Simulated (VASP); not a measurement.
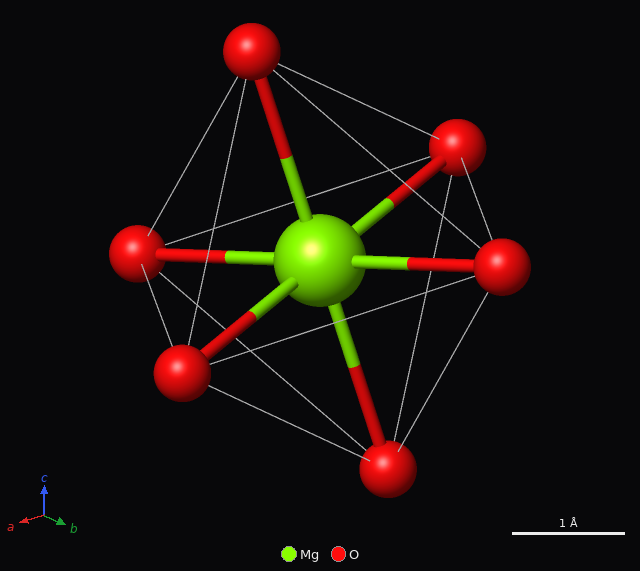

Coordination of Mg in MgO2 (Pa-3). The shape measure S (0 to 100) is the computed least-squares distance from an ideal polyhedron; S = 0 means ideal. Origin: the geometry relaxed with VASP Kohn-Sham DFT of a periodic cell, PBE, VASP PAW PBE potentials, recommended, release 54 in VASP 6.6.1.

Question: What geometry does the central atom have?

Answer: MgO6: an essentially ideal octahedron (coordination number 6, S = 0.09; next best trigonal prism, S = 16.5).

Question: Does the central atom sit at the centroid of its ligands?

Answer: Yes, to within 0.01 Å; the site symmetry is -3.

Question: How long are the bonds?

Answer: 6 × Mg–O 2.10 Å. The next neighbour, not counted, lies at 2.94 Å.

The PBE cell relaxation behind this (12 atoms in its input) took 4.9 min of wall time on one MPI rank of Intel Xeon Platinum 8488C (Sapphire Rapids). Launch command: `mpirun -np 1 vasp_std > vasp.out`. The host was shared with other jobs.
